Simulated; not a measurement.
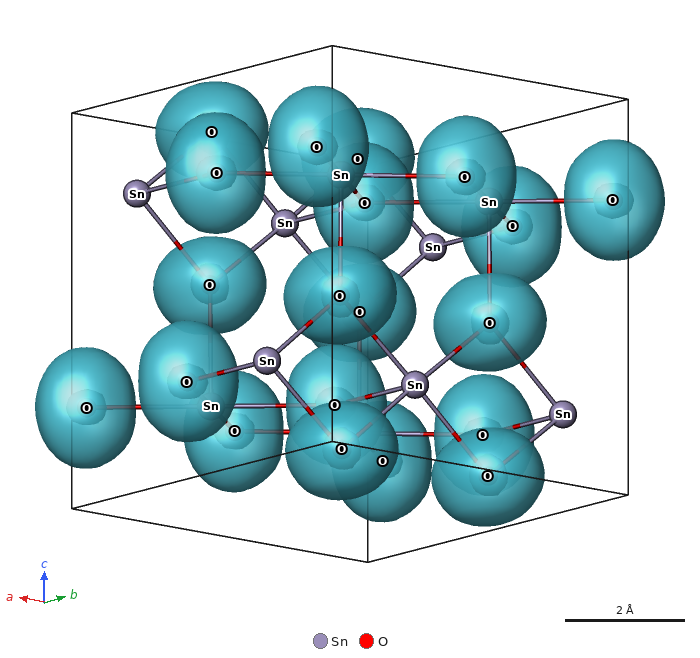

Figure 1: SnO₂. Isosurface of the ELF at 0.65 (cyan), seen at an oblique angle. Core shells and regions of very low density are left out. Sticks mark near contacts.

Space group Imma; a cell that goes back to a database of computed crystals (as listed there, or changed since), not necessarily the ambient phase; computed pressure about −10 GPa in this cell.

All numbers below come from Kohn-Sham DFT of a periodic cell, PBE0, built-in PAW.

Core electrons are frozen (PAW), and the valence fields are smoothed inside the atomic spheres.

> What do the ELF domains correspond to?

The ELF exceeds this value in 16 regions wrapped around O (the valence shell of each), counted in one cell of 24 atoms. Any copies at cell faces, edges or corners count once. Profiles from the grid: Sn–O (2.09 Å): the ELF peaks at about 0.80 in the valence shell of O, 0.6 Å from its nucleus, and is about 0.25 at the midpoint: no localised pair shows between them.

> Does the calculation give a band gap?

It is gapped, with a Kohn–Sham gap of 3.0 eV on the k-point mesh (the band edges may lie off the mesh, which would make the gap smaller).

Timing: the PBE0 single point behind this (12 atoms in its input) took 63 s on one NVIDIA H100 GPU, with 2 threads of AMD EPYC 7R13 (Zen 3). The host was shared, and the program was a development build.
